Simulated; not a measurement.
Single-point calculation of VB18N18Cl3O (part 2 of 2)

Continued. System: VB18N18Cl3O (slab, 41 atoms in the cell). Method: DFT PBE+D3(BJ), scalar-relativistic, plane waves, PAW, no spin polarisation; cutoff 420 eV, 3×3×1 k-mesh, Gaussian smearing of 0.05 eV. The structure derives from an entry of the Crystallography Open Database. It belongs to a series of runs on one base structure; here: the whole at its places in the relaxed adsorbed structure.

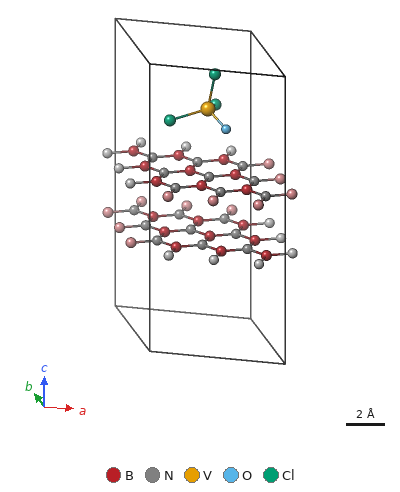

Figure 1. The structure (ball-and-stick view of the cell of the calculation, with the vacuum cut short, seen slightly off an axis; neighbours outside the cell are drawn fainter). An atom can appear more than once, as a periodic image.

The program's output, continued:
```
--- Per-component energies (eV) ---
  E_band       = -2000.136697
  E_kinetic    = 4285.625224
  E_local      = -110630.506598  (includes V_loc(G=0)·N_el)
  E_nonlocal   = 1124.761262
  E_hartree    = 53263.950987
  E_xc         = -2180.252660
  E_vxc        = -2677.458694  (∫ρ·V_xc dr)
  E_paw        = -6968.336240  (= ΣΔE_a)
  E_vpaw       = -630.987938  (= ΣTr[D̂ρ^β])
  E_aug_tail   = 0.004673  (compensation charges beyond the density's cutoff)
  E_efield     = 0.000009  (sawtooth field / dipole correction)
  E_vefield    = 0.527642  (∫n·V_field dr)
  E_ewald      = 44618.049912
  E_disp       = -4.495739  (pairwise vdW)
  E_smearing   = -0.000000  (= −TS)
  E_closure    = 0.000000  (closes the sum)
  Σ components = -16491.199169   (vs F -16491.199169, Δ=0.00e0)
--- Forces (eV/Å), atoms counted from 1 ---
  atom   1  B     -0.00048710    -0.00077621     0.02321327
  atom   2  B     -0.00243143    -0.00015971     0.02224585
  atom   3  B     -0.00018260     0.00017114     0.02071975
  atom   4  B      0.00148043     0.00003112     0.02366603
  atom   5  B      0.00073251    -0.00056160     0.01836604
  atom   6  B     -0.00121890     0.00217993     0.02321679
  atom   7  B     -0.00191279     0.00105299     0.02091439
  atom   8  B      0.00065117    -0.00144711     0.02356582
  atom   9  B      0.00037391     0.00083031     0.02213775
  atom  10  N     -0.00135519     0.00064325    -0.02399850
  atom  11  N     -0.00121408     0.00096128    -0.02405103
  atom  12  N     -0.00175065     0.00051418    -0.02396420
  atom  13  N     -0.00192956     0.00242928    -0.02309138
  atom  14  N     -0.00027411    -0.00024613    -0.02323732
  atom  15  N     -0.00180718     0.00025258    -0.02484266
  atom  16  N     -0.00111594     0.00069016    -0.02412260
  atom  17  N     -0.00302558     0.00046970    -0.02214414
  atom  18  N     -0.00079321     0.00051073    -0.02371033
  atom  19  B      0.00557910     0.00571650     0.00432768
  atom  20  B      0.00080975    -0.00079677    -0.00046141
  atom  21  B     -0.00013420    -0.00235523     0.00002651
  atom  22  B      0.00149831     0.00031431    -0.00083245
  atom  23  B     -0.00231432    -0.00253187     0.00309931
  atom  24  B      0.00233208    -0.00115595    -0.00123371
  atom  25  B     -0.00798449     0.00446223    -0.00172945
  atom  26  B      0.00327557    -0.00366224    -0.00152509
  atom  27  B     -0.00268555    -0.00353744     0.00098902
  atom  28  N     -0.00284136     0.00188054     0.00294275
  atom  29  N     -0.00086358    -0.00432351     0.00958455
  atom  30  N     -0.00176856     0.00027643     0.00014617
  atom  31  N      0.00065039    -0.00213515    -0.00142270
  atom  32  N      0.00413026    -0.00221015    -0.00204371
  atom  33  N      0.00176641     0.00514139     0.01263352
  atom  34  N      0.00043658    -0.00241676    -0.00134664
  atom  35  N     -0.00012033     0.00223183    -0.00656814
  atom  36  N      0.00121260     0.00323321    -0.00429303
  atom  37  V      0.01998477    -0.01743678     0.01729215
  atom  38  O     -0.03368281     0.02267988     0.02962042
  atom  39  Cl     0.01085676    -0.02842716    -0.00082901
  atom  40  Cl    -0.00164706     0.00797056    -0.03193595
  atom  41  Cl     0.01775221     0.00955209    -0.01125894
  max |Σ_I F_I| component: 6.54e-5 eV/Å
--- Band table (eV; the first three rows and the last of 5) ---
  k-point 0: bands = ["-67.8998", "-41.9759", "-41.7395", "-41.7393", "-19.9701", "-19.8344", "-19.6959", "-17.8873", "-17.8838", "-17.8815", "-17.8778", "-17.8764", "-17.8751", "-17.7866", "-17.7825", "-17.7807", "-17.7782", "-17.7756", "-17.7749", "-17.3724", "-17.1510", "-17.1399", "-16.1144", "-16.1132", "-16.1117", "-16.1090", "-10.0503", "-10.0496", "-9.9737", "-9.9729", "-9.2811", "-9.2804", "-9.2762", "-9.2754", "-9.0086", "-9.0076", "-9.0063", "-9.0058", "-9.0038", "-9.0021", "-8.9713", "-8.9681", "-8.9676", "-8.9667", "-8.9658", "-8.9639", "-7.8802", "-6.9621", "-6.8138", "-6.7156", "-6.6665", "-6.5234", "-6.2980", "-6.1967", "-5.7129", "-5.7120", "-5.7095", "-5.7091", "-5.7076", "-5.7072", "-5.6838", "-5.6829", "-5.6808", "-5.6804", "-5.6798", "-5.6778", "-5.6715", "-5.6492", "-5.3136", "-5.1516", "-5.1128", "-5.1064", "-5.1029", "-5.0889", "-5.0255", "-4.6437", "-4.5870", "-4.5238", "-4.2809", "-4.2774", "-4.2724", "-4.2681", "-4.2026", "-4.1652", "-3.4631", "-3.4626", "-3.4462", "-3.4458", "-2.1611", "-2.1509", "-2.1390", "-2.1315", "-1.4527", "-1.4305", "-0.1040", "-0.0044", "0.8273", "2.4349", "2.5602", "2.5616", "2.6018", "2.6023", "2.8984", "3.4968", "4.1399", "4.3934", "4.7299", "4.7426", "4.7568", "4.7715", "4.7770", "4.7955", "5.0425", "5.1156", "5.1387", "5.1540", "5.1642", "5.1660", "5.3060", "5.4413", "5.5858", "5.6438", "5.7454", "5.8281", "5.9457", "6.0149", "6.0482", "6.1212", "6.2080", "6.4052", "6.4377", "6.4458", "6.5953"]
  k-point 1: bands = ["-67.8998", "-41.9759", "-41.7395", "-41.7393", "-19.9665", "-19.5990", "-19.4628", "-18.9106", "-18.7865", "-18.2671", "-18.2645", "-18.1566", "-18.1534", "-17.3605", "-17.2036", "-17.1974", "-17.1658", "-17.1434", "-17.1195", "-17.1149", "-16.8899", "-16.8349", "-16.4643", "-16.4618", "-16.4227", "-16.4198", "-10.7431", "-10.7045", "-10.2768", "-10.2718", "-10.2395", "-10.2346", "-9.9295", "-9.9261", "-9.8928", "-9.8893", "-8.2404", "-8.2393", "-8.2085", "-8.2073", "-7.8994", "-7.8966", "-7.8754", "-7.8729", "-7.5638", "-6.8696", "-6.8052", "-6.7474", "-6.6654", "-6.6635", "-6.6435", "-6.6317", "-6.6309", "-6.6106", "-6.5514", "-6.4973", "-6.4032", "-6.2949", "-6.2529", "-6.1997", "-6.1694", "-5.8971", "-5.8956", "-5.8681", "-5.8663", "-5.7817", "-5.7083", "-5.6346", "-5.5620", "-5.4228", "-5.1951", "-4.8425", "-4.8254", "-4.8164", "-4.7696", "-4.6495", "-4.5558", "-4.5135", "-4.4185", "-4.4026", "-4.0910", "-4.0774", "-3.9040", "-3.8835", "-3.5935", "-3.3930", "-3.3766", "-2.9997", "-2.9072", "-2.8947", "-2.4564", "-2.4388", "-1.4819", "-1.4117", "-0.1225", "-0.0716", "0.8259", "2.7107", "2.7791", "2.8173", "2.9322", "3.1016", "3.1310", "3.2959", "3.3655", "3.6230", "3.6567", "3.8788", "4.0769", "4.1055", "4.2052", "4.4126", "4.5479", "4.7601", "4.9358", "5.2242", "5.3379", "5.3499", "5.3546", "5.5300", "5.6751", "5.7253", "5.8062", "5.8577", "5.8788", "5.9766", "6.1184", "6.2629", "6.4591", "6.5304", "6.5877", "6.7179", "6.7832"]
  k-point 2: bands = ["-67.8998", "-41.9759", "-41.7395", "-41.7393", "-19.9665", "-19.5990", "-19.4628", "-18.9106", "-18.7864", "-18.2670", "-18.2646", "-18.1566", "-18.1534", "-17.3608", "-17.2025", "-17.1974", "-17.1661", "-17.1438", "-17.1195", "-17.1150", "-16.8900", "-16.8347", "-16.4642", "-16.4619", "-16.4227", "-16.4199", "-10.7436", "-10.7039", "-10.2763", "-10.2718", "-10.2395", "-10.2351", "-9.9291", "-9.9261", "-9.8928", "-9.8898", "-8.2402", "-8.2393", "-8.2085", "-8.2075", "-7.8992", "-7.8966", "-7.8753", "-7.8731", "-7.5639", "-6.8697", "-6.7996", "-6.7467", "-6.6653", "-6.6632", "-6.6441", "-6.6318", "-6.6311", "-6.6104", "-6.5541", "-6.4999", "-6.4022", "-6.2953", "-6.2532", "-6.1998", "-6.1695", "-5.8969", "-5.8958", "-5.8680", "-5.8662", "-5.7815", "-5.7143", "-5.6344", "-5.5581", "-5.4230", "-5.1922", "-4.8426", "-4.8321", "-4.8167", "-4.7706", "-4.6464", "-4.5560", "-4.5106", "-4.4185", "-4.4024", "-4.0927", "-4.0767", "-3.9041", "-3.8836", "-3.5938", "-3.3940", "-3.3768", "-2.9976", "-2.9067", "-2.8950", "-2.4563", "-2.4397", "-1.4841", "-1.4097", "-0.1186", "-0.0684", "0.8228", "2.7061", "2.7831", "2.8165", "2.9313", "3.1019", "3.1276", "3.2959", "3.3703", "3.6266", "3.6567", "3.8781", "4.0755", "4.1009", "4.2091", "4.4132", "4.5491", "4.7585", "4.9471", "5.2457", "5.3442", "5.3497", "5.3566", "5.5332", "5.6651", "5.7158", "5.8090", "5.8546", "5.8807", "5.9814", "6.1342", "6.2555", "6.4382", "6.5316", "6.5457", "6.6805", "6.7668"]
  k-point 4: bands = ["-67.8998", "-41.9759", "-41.7395", "-41.7393", "-19.9664", "-19.5990", "-19.4629", "-18.9106", "-18.7865", "-18.2662", "-18.2656", "-18.1555", "-18.1543", "-17.3742", "-17.2022", "-17.1987", "-17.1517", "-17.1473", "-17.1209", "-17.1087", "-16.8886", "-16.8368", "-16.4642", "-16.4624", "-16.4221", "-16.4199", "-10.7388", "-10.7087", "-10.2768", "-10.2761", "-10.2352", "-10.2344", "-9.9298", "-9.9291", "-9.8898", "-9.8891", "-8.2411", "-8.2407", "-8.2072", "-8.2067", "-7.8990", "-7.8976", "-7.8742", "-7.8734", "-7.5636", "-6.8852", "-6.8222", "-6.7282", "-6.6663", "-6.6636", "-6.6512", "-6.6320", "-6.6309", "-6.6161", "-6.5722", "-6.5219", "-6.4198", "-6.2620", "-6.2006", "-6.1873", "-6.1689", "-5.8958", "-5.8953", "-5.8695", "-5.8663", "-5.7790", "-5.7141", "-5.6523", "-5.5689", "-5.4852", "-5.1670", "-4.8544", "-4.8419", "-4.8167", "-4.7710", "-4.5587", "-4.5465", "-4.5185", "-4.4183", "-4.4028", "-4.0964", "-4.0692", "-3.9038", "-3.8837", "-3.5875", "-3.3915", "-3.3716", "-3.0140", "-2.9072", "-2.8973", "-2.4507", "-2.4382", "-1.4432", "-1.4261", "-0.1215", "-0.0158", "0.7624", "2.7562", "2.7787", "2.7835", "2.9367", "3.1297", "3.1347", "3.2944", "3.3279", "3.6186", "3.6252", "3.8871", "4.1083", "4.1111", "4.2037", "4.4023", "4.5350", "4.7439", "4.9508", "5.2171", "5.2249", "5.3486", "5.3535", "5.4356", "5.6255", "5.7839", "5.8228", "5.8446", "5.8816", "5.9275", "6.1158", "6.2138", "6.3999", "6.5597", "6.6401", "6.6486", "6.7526"]
```

Results in brief:

- outcome: converged
- electrons treated: 184
- free energy: −16491.1992 eV
- vacuum level above the Fermi level, top face: 5.48 eV
- vacuum level above the Fermi level, bottom face: 5.52 eV
- Fermi energy: −1.810 eV
- gap on the k-point mesh: 0.65 eV
- work function (upper face): 5.48 eV
- largest force (length of the vector): 0.050 eV/Å
- hardware: 4 threads of AMD EPYC (Zen 5), 32 GiB of memory available, shared host
- wall time: 12 s (CPU time 46 s)
- peak memory: 3.4 GiB
